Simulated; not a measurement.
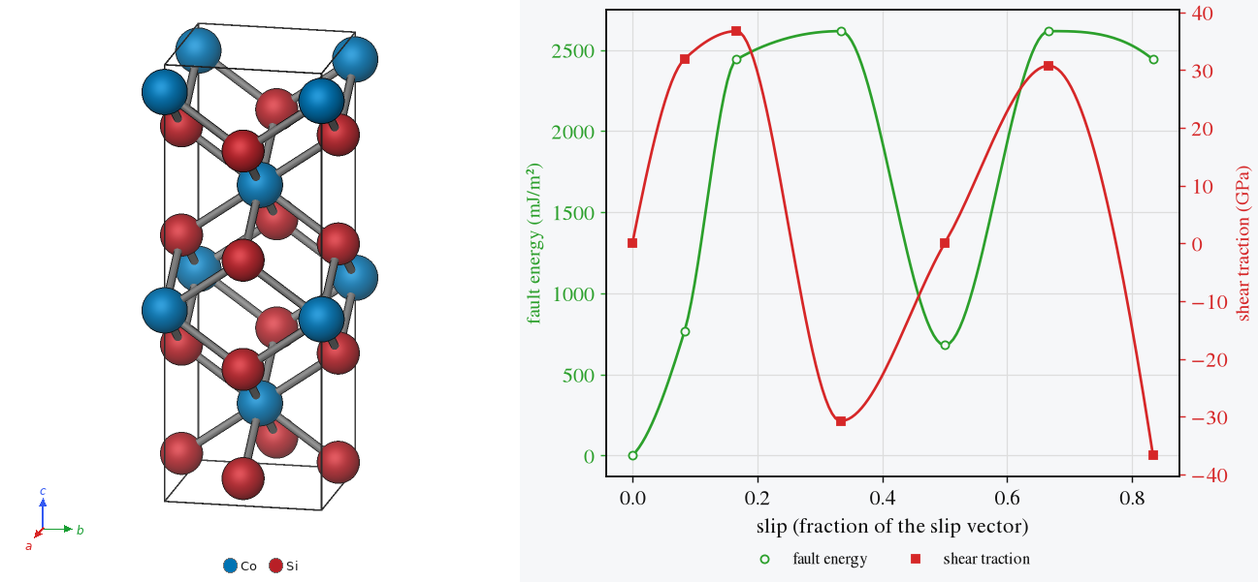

Figure. Fault energy and shear traction against slip for CoSi₂, space group Fm-3m (No. 225). The cell is drawn beside the plot.

The points at slip 0.6667 and 0.8333 follow from computed ones by symmetry.

The highest fault energy among the points, a lower bound to the barrier to rigid slip along this vector, is 2620 mJ/m² at slip 0.333; a local minimum of 680 mJ/m² at slip 0.5 lies on this line, which needn't make it a metastable fault. The shear traction goes from 0.00 GPa at slip 0.0000 to −36.74 GPa at 0.8333, not monotonically, with a high of 36.74 GPa at 0.1667.

Calculation: rigid slide of a crystal across a plane by tilting cell vector c, one fault a cell, unrelaxed, by plane-wave density functional theory with PAW datasets, free energies less that of the undisturbed cell; scalar-relativistic. Level: PBE, no spin polarisation.

wave cutoff 420 eV; k mesh 12×12×5; occupations Gaussian; smearing width 0.15 eV; k shift (0, 0, 0) (mesh steps); start relaxed; height of the cut 0 (fraction of cell vector c); slip vector (1, -1) (multiples of cell vectors a and b).

Structure:
```
CELL_PARAMETERS angstrom
-2.67994 -2.67994 0.00000
2.67994 -2.67994 0.00000
0.00000 0.00000 10.71976
ATOMIC_POSITIONS crystal
Co 0.50000 0.50000 0.18750
Co 0.00000 0.00000 0.43750
Co 0.50000 0.50000 0.68750
Co 0.00000 0.00000 0.93750
Si 0.50000 0.00000 0.06250
Si 0.00000 0.50000 0.31250
Si 0.50000 0.00000 0.56250
Si 0.00000 0.50000 0.81250
Si 0.50000 0.00000 0.31250
Si 0.00000 0.50000 0.56250
Si 0.50000 0.00000 0.81250
Si 0.00000 0.50000 0.06250
```

Caveats: no spin polarisation, a magnetic state may lie lower.

Cost: 5 of the runs behind this (PBE single point; inputs of 12 atoms) took 22 to 96 s of wall time each (median 89 s), on 2 threads of AMD EPYC 7R43 (Zen 3). Launch command: `dft run input.yaml --threads 2 --pin off --max-ram 5120MiB --backend cpu --events-out ev --progress --plain --runs-dir out`. The hosts were shared, and the program was a development build.
